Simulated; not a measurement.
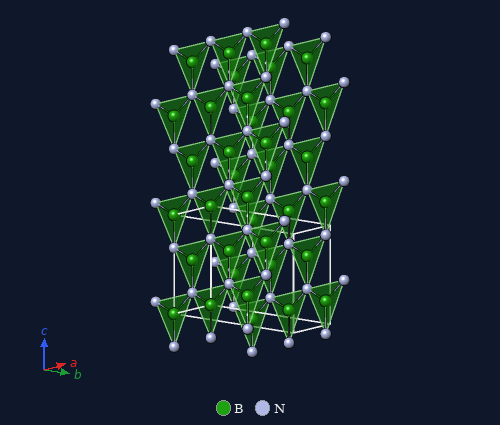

Polyhedra are drawn about B (bonds: B–N below 1.6 Å); other atoms are plain spheres.

BN (space group Fmm2, No. 42). Coordinates: the end point of a relaxation with DFT LDA, scalar-relativistic, plane waves, PAW.

> What figure surrounds each B atom, and what does it share with the other drawn polyhedra?

B: BN3 triangle, sharing corners with six neighbours.

> How do these polyhedra hang together as a whole?

They form layers of corner-sharing triangles parallel to (010).

Cost: a run of the LDA cell relaxation behind this (2 atoms in its input) took 1.8 min on one thread (processor not recorded). The program was a development build.
